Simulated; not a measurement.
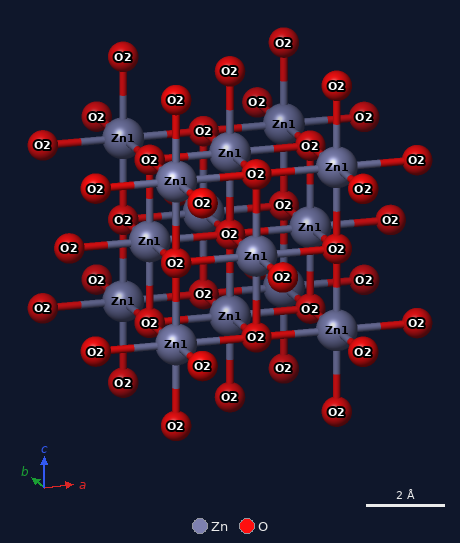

Reference structure: a symmetric starting cell of ZnO. A ball-and-stick model of the conventional cell (4 times the calculation's cell), seen slightly off an axis. Lengths and directions refer to the drawn axes.

The calculation used DFT PBE, scalar-relativistic, plane waves, PAW. Settings: plane-wave cutoff 420 eV; k-point mesh 14 × 14 × 14; occupations gaussian; smearing width 0.05 eV; no spin polarisation.

The variant: All lengths are scaled by −3.8 % (volume −10.9 %), the atoms keeping their fractional coordinates. No relaxation follows. The starting cell wasn't computed here and needn't be at equilibrium, so the pressure needn't be due to the change alone.

### What is the effect?

Among the bonded contacts that change: O–Zn 2.169 → 2.088 Å. The space group stays Fm-3m (No. 225). The pressure is 23.0 GPa (not all of it need come from the change, since the unchanged cell can be under pressure at this level too). All forces vanish by symmetry.

The changed structure in the same view:

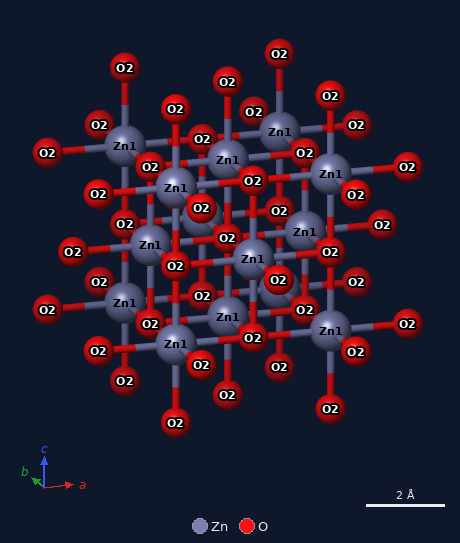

Cost: the PBE single point behind this (2 atoms in its input) needed 1.8 s (wall time) on one thread (processor not recorded). The program was a development build.
